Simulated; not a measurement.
Field-gradient calculation, with input and output: Ga₂₆P₂₇ (charge −3) (part 2 of 2)

Ga₂₆P₂₇ (defect cell, 53 atoms in the cell, total charge −3); DFT, PBE, plane waves, PAW, no spin polarisation; cutoff 420 eV, 3×3×3 k-mesh, Fermi–Dirac smearing of 0.3 eV. The structure derives from an entry of the Crystallography Open Database. The settings are looser than a standard set-up, so the numbers are not reference values.

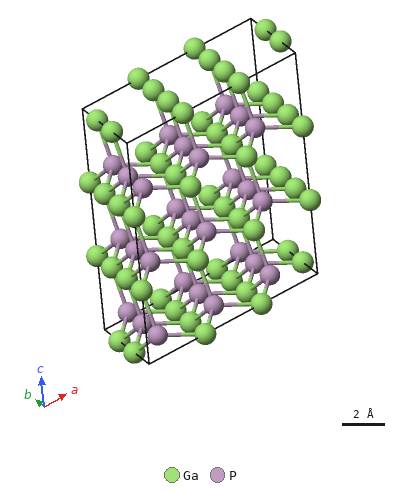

Fig. 1: The structure as given in the input (ball-and-stick view of the cell of the calculation, seen slightly off an axis). An atom can appear more than once, as a periodic image.

### Output, continued
```
  atom  42  P  V_zz =    +0.728170   η = 0.2751   by run symmetry: allowed
            electrostatic potential = -1494.240542 V   contact ρ = 16019.513240 e/Å³
  atom  43  P  V_zz =    -0.067136   η = 0.0000   by run symmetry: allowed
            electrostatic potential = -1494.100588 V   contact ρ = 16019.535361 e/Å³
  atom  44  P  V_zz =    +0.728170   η = 0.2751   by run symmetry: allowed
            electrostatic potential = -1494.240542 V   contact ρ = 16019.513240 e/Å³
  atom  45  P  V_zz =    -5.523730   η = 0.0000   by run symmetry: allowed
            electrostatic potential = -1495.164307 V   contact ρ = 16022.547846 e/Å³
  atom  46  P  V_zz =    +0.728170   η = 0.2751   by run symmetry: allowed
            electrostatic potential = -1494.240542 V   contact ρ = 16019.513240 e/Å³
  atom  47  P  V_zz =    +0.728170   η = 0.2751   by run symmetry: allowed
            electrostatic potential = -1494.240542 V   contact ρ = 16019.513240 e/Å³
  atom  48  P  V_zz =    +0.728170   η = 0.2751   by run symmetry: allowed
            electrostatic potential = -1494.240542 V   contact ρ = 16019.513240 e/Å³
  atom  49  P  V_zz =    -0.067136   η = 0.0000   by run symmetry: allowed
            electrostatic potential = -1494.100588 V   contact ρ = 16019.535361 e/Å³
  atom  50  P  V_zz =    +0.728170   η = 0.2751   by run symmetry: allowed
            electrostatic potential = -1494.240542 V   contact ρ = 16019.513240 e/Å³
  atom  51  P  V_zz =    +0.728170   η = 0.2751   by run symmetry: allowed
            electrostatic potential = -1494.240542 V   contact ρ = 16019.513240 e/Å³
  atom  52  P  V_zz =    +0.728170   η = 0.2751   by run symmetry: allowed
            electrostatic potential = -1494.240542 V   contact ρ = 16019.513240 e/Å³
  atom  53  P  V_zz =    +0.000000   η = 0.0000   by run symmetry: forbidden
            electrostatic potential = -1494.110491 V   contact ρ = 16019.531576 e/Å³
--- Band table (eV) ---
  k-point 0: bands = ["-8.0368", "-8.0368", "-8.0368", "-8.0159", "-7.9746", "-7.9746", "-7.9746", "-7.9683", "-7.9683", "-7.9683", ... 107 levels left out ..., "-7.4861", "-7.4808", "-7.4808", "-7.4808", "-7.4785", "-7.4785", "-7.4785", "-7.4777", "-7.4746", "-7.4746", "-7.4633", "-7.4633", "-7.4633", "-5.7129", "-4.5249", "-4.4855", "-4.4855", "-4.4855", "-4.3927", "-4.3927", "-4.3927", "-4.2910", "-3.9839", "-3.9839", "-3.8679", "-3.8679", "-3.8679", "-3.5205", "-3.1030",
      "-3.1030", "-3.1030", "-3.0459", "-3.0459", "-3.0459", "-2.9944", "-2.9944", "-2.3450", "-2.3450", "-2.3450", "-2.3220", "0.3238", "0.3238", "0.3238", "0.3378", "0.3378", "0.4454", "0.4454", "0.4454", "0.5866", "0.5866", "0.5866", "1.1223", "1.5029", "1.5030", "1.5030", "1.5030", "1.5108", "1.6556", "1.6556", "1.6556", "1.7757", "1.7757", "1.8829", "1.8829", "1.8829", "2.5745", "2.6308", "2.6308", "2.6308",
      "2.6422", "2.6422", "2.6422", "2.8876", "2.8876", "3.1666", "3.1666", "3.1666", "4.4952", "4.4952", "4.4952", "4.5225", "4.5225", "4.5225", "4.5291", "4.5291", "4.5291", "4.5908", "4.5908", "4.5908", "4.7921", "4.7972", "4.7972", "4.7972", "4.8781", "4.8781", "5.0020", "5.0020", "5.0020", "5.2341", "5.2976", "5.2976", "5.2976", "5.8018", "5.8018", "5.8089", "5.8089", "5.8089", "5.8587", "5.8587",
      "5.8587", "6.0369", "6.0369", "6.0797", "6.0797", "6.0797", "6.5550", "6.5550", "6.5550", "7.5655", "7.5655", "7.5655", "8.4230", "8.4752", "8.4752", "8.4752", "8.5053", "8.5291", "8.5291", "8.6092", "8.6092", "8.6092", "8.7592", "8.8196", "8.8196", "8.8196", "9.0117", "9.2634", "9.2634", "9.2634", "9.2725", "9.2725", "9.2910", "9.2910", "9.2910", "9.4491", "9.4491", "9.4491", "9.5249", "9.8635",
      "9.8635", "9.9170", "9.9170", "9.9170", "10.7211", "10.7211", "10.7211", "11.4569", "11.5056", "11.5056", "11.5056", "11.5149", "11.5149", "11.5156", "11.5156", "11.5156", "11.6607", "11.6607", "11.6607", "11.8774", "11.8774", "12.3742", "12.3742", "12.3742", "12.6293", "12.6293", "12.6293", "12.6360", "12.6360", "12.8366", "12.8366", "12.8366", "12.9035", "12.9035", "12.9035", "13.7231", "14.0815", "14.0815", "14.0815", "14.1000",
      "14.1000", "14.1471", "14.2187", "14.2187", "14.2187", "14.2561", "14.2707", "14.2707", "14.2707", "14.3277", "14.3277"]
  k-point 1: bands = ["-8.0377", "-8.0369", "-8.0369", "-8.0148", "-7.9787", "-7.9738", "-7.9738", "-7.9696", "-7.9696", "-7.9680", ... 107 levels left out ..., "-7.4865", "-7.4836", "-7.4823", "-7.4823", "-7.4789", "-7.4784", "-7.4784", "-7.4750", "-7.4712", "-7.4712", "-7.4652", "-7.4652", "-7.4633", "-5.5649", "-5.0886", "-4.5859", "-4.5698", "-4.5698", "-4.3572", "-4.3572", "-4.2315", "-4.0308", "-4.0308", "-3.8974", "-3.7623", "-3.5427", "-3.5427", "-3.4601", "-3.3500",
      "-3.3500", "-3.1860", "-3.0697", "-3.0697", "-3.0443", "-2.9539", "-2.9539", "-2.3639", "-2.3572", "-2.3572", "-2.3145", "0.2028", "0.2629", "0.2629", "0.3303", "0.3303", "0.3900", "0.3900", "0.4408", "0.5368", "0.5678", "0.8327", "0.8327", "0.8348", "0.9286", "0.9286", "1.0277", "1.2192", "1.2192", "1.9441", "2.1604", "2.1604", "2.1790", "2.4178", "2.4178", "2.8338", "2.8822", "2.9223", "2.9223", "3.0324",
      "3.0324", "3.0471", "3.2592", "3.3108", "3.3108", "3.4627", "3.4627", "3.5278", "3.9254", "3.9254", "3.9483", "4.3306", "4.3464", "4.3464", "4.4088", "4.4088", "4.4220", "4.4336", "4.4751", "4.4751", "4.5257", "4.6161", "4.6161", "4.6503", "4.7396", "4.7396", "4.9047", "4.9047", "4.9685", "5.0706", "5.0706", "5.1187", "5.3177", "5.3206", "5.3921", "5.3921", "5.5152", "5.5152", "5.5555", "5.6225",
      "5.6225", "5.7577", "5.7894", "5.7894", "5.9442", "6.1512", "6.1512", "6.4619", "6.4619", "6.9169", "7.4929", "7.4929", "8.4490", "8.7010", "8.7010", "8.7198", "8.9519", "8.9657", "8.9657", "9.0383", "9.1955", "9.2050", "9.2050", "9.2827", "9.3777", "9.3777", "9.4984", "9.5780", "9.5780", "9.6264", "9.6864", "9.6864", "9.7204", "9.9340", "9.9340", "10.0927", "10.1018", "10.1018", "10.1328", "10.2572",
      "10.2572", "10.5971", "10.6917", "10.6917", "10.9913", "10.9913", "11.0012", "11.0751", "11.1215", "11.1215", "11.1753", "11.1753", "11.2726", "11.4034", "11.4034", "11.5696", "11.5696", "11.7111", "11.7693", "11.7865", "11.7865", "11.9112", "11.9112", "11.9770", "11.9836", "11.9836", "12.0127", "12.1241", "12.1241", "12.1431", "12.2488", "12.2488", "12.3467", "12.6030", "12.6030", "12.6400", "12.8417", "12.9404", "12.9554", "12.9554",
      "13.0448", "13.0448", "13.0938", "13.1180", "13.1180", "13.1796", "13.1796", "13.3743", "13.3743", "13.3950", "13.6629"]
  k-point 2: bands = ["-8.0383", "-8.0367", "-8.0367", "-8.0144", "-7.9797", "-7.9735", "-7.9735", "-7.9694", "-7.9694", "-7.9694", ... 107 levels left out ..., "-7.4853", "-7.4847", "-7.4843", "-7.4843", "-7.4808", "-7.4795", "-7.4741", "-7.4726", "-7.4726", "-7.4709", "-7.4656", "-7.4656", "-7.4638", "-5.5126", "-4.9710", "-4.7930", "-4.7694", "-4.7694", "-4.5042", "-3.9251", "-3.9202", "-3.9202", "-3.8555", "-3.8410", "-3.7168", "-3.7168", "-3.5853", "-3.4552", "-3.4095",
      "-3.4095", "-3.3705", "-3.2442", "-3.1487", "-3.1487", "-2.8723", "-2.7510", "-2.4060", "-2.3004", "-2.3004", "-2.2629", "0.1486", "0.1486", "0.1809", "0.2125", "0.2358", "0.3561", "0.3969", "0.3969", "0.4752", "0.7378", "0.7495", "0.7495", "0.8482", "0.9583", "1.0093", "1.0093", "1.2536", "1.5251", "1.5621", "1.5621", "2.4391", "2.6803", "2.7304", "2.7304", "2.9735", "2.9817", "2.9906", "2.9906", "3.2028",
      "3.2028", "3.2046", "3.2362", "3.4097", "3.5092", "3.5878", "3.6417", "3.6417", "3.8919", "3.8919", "3.8984", "3.9360", "4.0857", "4.0857", "4.0950", "4.2263", "4.2263", "4.3169", "4.5281", "4.5939", "4.6386", "4.6386", "4.8042", "4.8518", "4.8518", "4.8827", "4.9365", "4.9498", "4.9629", "4.9629", "4.9866", "4.9987", "4.9987", "5.0229", "5.1505", "5.3398", "5.3630", "5.3630", "5.3987", "5.3987",
      "5.4245", "5.4406", "5.8743", "5.8743", "5.8905", "6.2374", "6.2374", "6.2683", "6.3194", "6.8463", "7.4027", "7.4027", "8.3861", "8.7659", "9.0917", "9.2487", "9.2576", "9.2576", "9.2799", "9.4235", "9.4235", "9.4645", "9.4645", "9.4699", "9.4755", "9.5036", "9.5353", "9.6101", "9.6644", "9.6644", "9.7161", "9.7225", "9.8637", "9.8637", "10.0647", "10.2377", "10.3266", "10.3278", "10.3639", "10.3639",
      "10.4797", "10.6143", "10.6405", "10.6405", "10.7571", "11.0691", "11.1746", "11.1746", "11.1812", "11.2216", "11.2216", "11.2418", "11.3231", "11.3827", "11.3827", "11.5079", "11.5603", "11.5806", "11.5806", "11.6770", "11.7392", "11.7392", "11.7438", "11.8629", "11.8888", "11.9335", "11.9335", "11.9894", "12.0433", "12.1141", "12.1141", "12.1424", "12.1742", "12.2085", "12.2085", "12.3344", "12.4206", "12.5986", "12.5986", "12.8033",
      "12.9453", "12.9453", "12.9824", "13.0638", "13.0683", "13.0683", "13.1578", "13.1578", "13.1776", "13.2265", "13.4193"]
  k-point 3: bands = ["-8.0385", "-8.0368", "-8.0368", "-8.0141", "-7.9804", "-7.9733", "-7.9731", "-7.9704", "-7.9701", "-7.9688", ... 107 levels left out ..., "-7.4859", "-7.4841", "-7.4839", "-7.4829", "-7.4807", "-7.4784", "-7.4767", "-7.4716", "-7.4702", "-7.4686", "-7.4675", "-7.4671", "-7.4637", "-5.3484", "-5.1748", "-5.0812", "-4.7190", "-4.6096", "-4.1597", "-4.1274", "-4.1092", "-3.9895", "-3.9315", "-3.6920", "-3.6686", "-3.5438", "-3.5327", "-3.5016", "-3.4397",
      "-3.4050", "-3.2613", "-3.2540", "-3.1735", "-3.1095", "-2.8698", "-2.8167", "-2.4100", "-2.3529", "-2.3190", "-2.2636", "0.0249", "0.1809", "0.2242", "0.2414", "0.2987", "0.3169", "0.4058", "0.4210", "0.4757", "0.5734", "0.6317", "0.6723", "0.6785", "0.7808", "1.0353", "1.1218", "1.3664", "1.5850", "1.5943", "1.6604", "1.8759", "2.7041", "2.9365", "3.0425", "3.0573", "3.2890", "3.3134", "3.3309", "3.4607",
      "3.5848", "3.5959", "3.6486", "3.6651", "3.6803", "3.7368", "3.7622", "3.7922", "3.8375", "3.8482", "3.9018", "3.9039", "3.9238", "3.9607", "3.9704", "4.0701", "4.1262", "4.1529", "4.1852", "4.2295", "4.2896", "4.3741", "4.3832", "4.4035", "4.4328", "4.6779", "4.7776", "4.7895", "4.8220", "4.8486", "4.9832", "4.9924", "5.0430", "5.1775", "5.2081", "5.3119", "5.3332", "5.4497", "5.4934", "5.5287",
      "5.5767", "5.6604", "5.7454", "5.7836", "5.8714", "5.8808", "5.9856", "6.2354", "6.4168", "6.6423", "7.2573", "7.4355", "8.5843", "9.1778", "9.2135", "9.3115", "9.3144", "9.3319", "9.3697", "9.4735", "9.5966", "9.6103", "9.6332", "9.7492", "9.8470", "9.8542", "9.8734", "9.8924", "9.9319", "9.9609", "9.9621", "10.0637", "10.0868", "10.1010", "10.1069", "10.1748", "10.2469", "10.3494", "10.4130", "10.5648",
      "10.6122", "10.7858", "10.8439", "10.9441", "11.0563", "11.0604", "11.0776", "11.0840", "11.0975", "11.1481", "11.1675", "11.1895", "11.2069", "11.2722", "11.2750", "11.3104", "11.3313", "11.3660", "11.3931", "11.4569", "11.5062", "11.5170", "11.5675", "11.5928", "11.9072", "11.9433", "11.9822", "12.1394", "12.1453", "12.1651", "12.2015", "12.2485", "12.2979", "12.3528", "12.3637", "12.3873", "12.4019", "12.4401", "12.4603", "12.4750",
      "12.5810", "12.5888", "12.6273", "12.6902", "12.7147", "12.8211", "12.8233", "12.8818", "12.9035", "12.9826", "13.0445"]
--- Löwdin populations: 53 sites ---
  site symbol       q [e]
     0     Ga     13.0090
     1     Ga     13.0090
     2     Ga     13.0090
     3     Ga     12.9868
     4     Ga     13.0090
     5     Ga     13.0090
     6     Ga     13.0090
     7     Ga     13.0075
     8     Ga     13.0090
     9     Ga     12.9868
    10     Ga     13.0090
    11     Ga     12.9868
    12     Ga     12.9868
    13     Ga     12.9934
    14     Ga     13.0090
    15     Ga     12.9934
    16     Ga     12.9934
    17     Ga     13.0090
    18     Ga     13.0090
    19     Ga     13.0075
    20     Ga     13.0090
    21     Ga     12.9934
    22     Ga     12.9934
    23     Ga     13.0075
    24     Ga     12.9934
    25     Ga     13.0075
    26      P      5.1613
    27      P      5.0363
    28      P      5.1613
    29      P      5.0363
    30      P      5.0363
    31      P      5.0315
    32      P      5.1613
    33      P      5.0315
    34      P      5.0315
    35      P      5.0363
    36      P      5.0363
    37      P      5.0315
    38      P      5.0363
    39      P      5.0338
    40      P      5.0338
    41      P      5.0315
    42      P      5.0338
    43      P      5.0315
    44      P      5.1613
    45      P      5.0315
    46      P      5.0315
    47      P      5.0315
    48      P      5.0338
    49      P      5.0315
    50      P      5.0315
    51      P      5.0315
    52      P      5.0330
  spilling = 0.003247 (of n_electrons = 476.000000)
```

### File populations.tsv
```
# site	symbol	l	j	q
# orbitals = lowdin
# n_electrons = 476.000000
# spilling = 0.003247
0	Ga	0_4S	-	1.095528
0	Ga	1_4P	-	1.929612
0	Ga	2_3D	-	9.983892
1	Ga	0_4S	-	1.095528
1	Ga	1_4P	-	1.929612
1	Ga	2_3D	-	9.983892
2	Ga	0_4S	-	1.095528
2	Ga	1_4P	-	1.929612
2	Ga	2_3D	-	9.983892
3	Ga	0_4S	-	1.094870
3	Ga	1_4P	-	1.907965
3	Ga	2_3D	-	9.983926
4	Ga	0_4S	-	1.095528
4	Ga	1_4P	-	1.929612
4	Ga	2_3D	-	9.983892
5	Ga	0_4S	-	1.095528
5	Ga	1_4P	-	1.929612
5	Ga	2_3D	-	9.983892
6	Ga	0_4S	-	1.095528
6	Ga	1_4P	-	1.929612
6	Ga	2_3D	-	9.983892
7	Ga	0_4S	-	1.098070
7	Ga	1_4P	-	1.925362
7	Ga	2_3D	-	9.984074
8	Ga	0_4S	-	1.095528
8	Ga	1_4P	-	1.929612
8	Ga	2_3D	-	9.983892
9	Ga	0_4S	-	1.094870
9	Ga	1_4P	-	1.907965
9	Ga	2_3D	-	9.983926
10	Ga	0_4S	-	1.095528
10	Ga	1_4P	-	1.929612
10	Ga	2_3D	-	9.983892
11	Ga	0_4S	-	1.094870
11	Ga	1_4P	-	1.907965
11	Ga	2_3D	-	9.983926
12	Ga	0_4S	-	1.094870
12	Ga	1_4P	-	1.907965
12	Ga	2_3D	-	9.983926
13	Ga	0_4S	-	1.096071
13	Ga	1_4P	-	1.913211
13	Ga	2_3D	-	9.984075
14	Ga	0_4S	-	1.095528
14	Ga	1_4P	-	1.929612
14	Ga	2_3D	-	9.983892
15	Ga	0_4S	-	1.096071
15	Ga	1_4P	-	1.913211
15	Ga	2_3D	-	9.984075
16	Ga	0_4S	-	1.096071
16	Ga	1_4P	-	1.913211
16	Ga	2_3D	-	9.984075
17	Ga	0_4S	-	1.095528
17	Ga	1_4P	-	1.929612
17	Ga	2_3D	-	9.983892
18	Ga	0_4S	-	1.095528
18	Ga	1_4P	-	1.929612
18	Ga	2_3D	-	9.983892
19	Ga	0_4S	-	1.098070
19	Ga	1_4P	-	1.925362
19	Ga	2_3D	-	9.984074
20	Ga	0_4S	-	1.095528
20	Ga	1_4P	-	1.929612
20	Ga	2_3D	-	9.983892
21	Ga	0_4S	-	1.096071
21	Ga	1_4P	-	1.913211
21	Ga	2_3D	-	9.984075
22	Ga	0_4S	-	1.096071
22	Ga	1_4P	-	1.913211
22	Ga	2_3D	-	9.984075
23	Ga	0_4S	-	1.098070
23	Ga	1_4P	-	1.925362
23	Ga	2_3D	-	9.984074
24	Ga	0_4S	-	1.096071
24	Ga	1_4P	-	1.913211
24	Ga	2_3D	-	9.984075
25	Ga	0_4S	-	1.098070
25	Ga	1_4P	-	1.925362
25	Ga	2_3D	-	9.984074
26	P	0_3S	-	1.455931
26	P	1_3P	-	3.705377
27	P	0_3S	-	1.344801
27	P	1_3P	-	3.691501
28	P	0_3S	-	1.455931
28	P	1_3P	-	3.705377
29	P	0_3S	-	1.344801
29	P	1_3P	-	3.691501
30	P	0_3S	-	1.344801
30	P	1_3P	-	3.691501
31	P	0_3S	-	1.336146
31	P	1_3P	-	3.695308
32	P	0_3S	-	1.455931
32	P	1_3P	-	3.705377
33	P	0_3S	-	1.336146
33	P	1_3P	-	3.695308
34	P	0_3S	-	1.336146
34	P	1_3P	-	3.695308
35	P	0_3S	-	1.344801
35	P	1_3P	-	3.691501
36	P	0_3S	-	1.344801
36	P	1_3P	-	3.691501
37	P	0_3S	-	1.336146
37	P	1_3P	-	3.695308
38	P	0_3S	-	1.344801
38	P	1_3P	-	3.691501
39	P	0_3S	-	1.336968
39	P	1_3P	-	3.696828
40	P	0_3S	-	1.336968
40	P	1_3P	-	3.696828
41	P	0_3S	-	1.336146
41	P	1_3P	-	3.695308
42	P	0_3S	-	1.336968
42	P	1_3P	-	3.696828
43	P	0_3S	-	1.336146
43	P	1_3P	-	3.695308
44	P	0_3S	-	1.455931
44	P	1_3P	-	3.705377
45	P	0_3S	-	1.336146
45	P	1_3P	-	3.695308
46	P	0_3S	-	1.336146
46	P	1_3P	-	3.695308
47	P	0_3S	-	1.336146
47	P	1_3P	-	3.695308
48	P	0_3S	-	1.336968
48	P	1_3P	-	3.696828
49	P	0_3S	-	1.336146
49	P	1_3P	-	3.695308
50	P	0_3S	-	1.336146
50	P	1_3P	-	3.695308
51	P	0_3S	-	1.336146
51	P	1_3P	-	3.695308
52	P	0_3S	-	1.336464
52	P	1_3P	-	3.696489
```

### Summary

- outcome: converged
- electrons treated: 476
- free energy: −118759.2310 eV
- Fermi energy: 7.911 eV
- pressure: 1.64 GPa
- field gradient V_zz (10²¹ V/m²): Ga −2.45, Ga −2.45, Ga −2.45, Ga 0.60, Ga −2.45, Ga −2.45, Ga −2.45, Ga 0.56 (the first 8 of 53 sites)
- largest force (length of the vector): 0.806 eV/Å
- hardware: 4 threads of Arm Neoverse V1, 24 GiB of memory available, shared host
- wall time: 2.1 min (CPU time 7.3 min)
- peak memory: 5.3 GiB

### Remarks

Settings noted for this run: scf.occupations.method = "fermi_dirac", scf.occupations.width = 0.3, kpoints.mp_grid.grid = [3, 3, 3]. These settings are looser than, or depart from, a standard set-up, so the numbers are not reference values for this system. The cell is charged and computed with a neutralising background, so its energy and pressure depend on the cell and aren't those of a real crystal.
